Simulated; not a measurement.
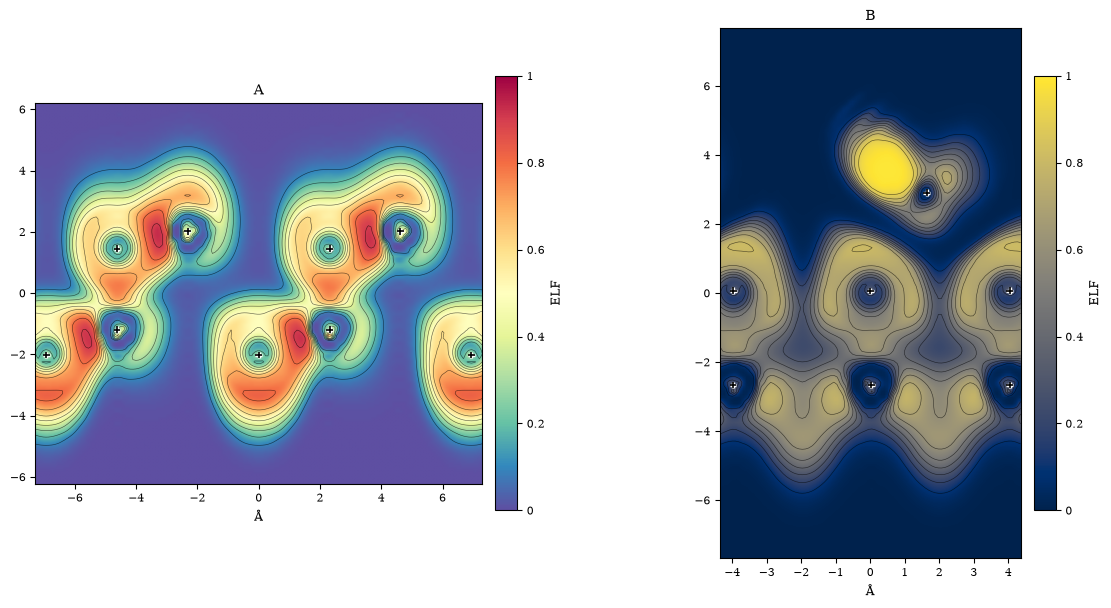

The electron localisation function of 2 systems, each on a plane through atoms (crosses mark nuclei in the plane).

These are results of DFT PBE+D3(BJ), scalar-relativistic, plane waves, PAW, not measurements.

System 1: AlAs (slab), the (110) plane of the calculation cell, a cut from vacuum to vacuum. Relaxed with some atoms or directions held in place (force components of up to 0.7 eV/Å remain).

System 2: Al₈As₈H₂CO (slab), the (100) plane of the calculation cell, a cut from vacuum to vacuum. 

```xyz
20
Lattice="8.0104 0.0000 0.0000 -4.0052 6.9372 0.0000 0.0000 0.0000 23.8495" Properties=species:S:1:pos:R:3 pbc="T T T"
As    4.0052    0.0000    8.0001
As    2.0026    3.4686    8.0001
As    0.0000    0.0000    8.0001
As   -2.0026    3.4686    8.0001
Al   -2.0026    5.7810    8.8176
Al    0.0000    2.3124    8.8176
Al    2.0026    5.7810    8.8176
Al    4.0052    2.3124    8.8176
As    2.0292    5.7811   11.5615
As    4.0291    2.3149   11.5610
As   -1.9919    5.7533   11.5405
As   -0.0042    2.3139   11.5515
Al    0.0320    4.6224   10.7437
Al    2.0157    1.1544   10.8200
Al    4.0108    4.6124   10.7032
Al    6.0161    1.1500   10.7230
C     1.0922    0.1758   14.3867
O     1.7381    1.1995   14.4308
H    -2.6196    6.2003   14.9562
H     0.1540    0.0918   13.7831
```

**Match each panel to its system.**

Panel A is system 1, AlAs: the plane holds As and Al. Al–As (2.38 Å): the ELF peaks at about 0.90 between the atoms, as expected for a covalent bond. Panel B is system 2, Al₈As₈H₂CO: the plane holds Al, As and C.

Time and hardware: of two timed runs behind this (PBE+D3(BJ) relaxation; inputs of 16 to 20 atoms), the shorter took 18 s of wall time and the longer 20 min, on 4 threads of AMD EPYC (Zen 3) or Arm Neoverse V1. Launch command of the longer: `dft run input.yaml --threads 4 --pin off --max-ram 10240MiB --backend cpu --events-out ev --progress --plain --runs-dir out`. The hosts were shared with other jobs. The program was a development build.
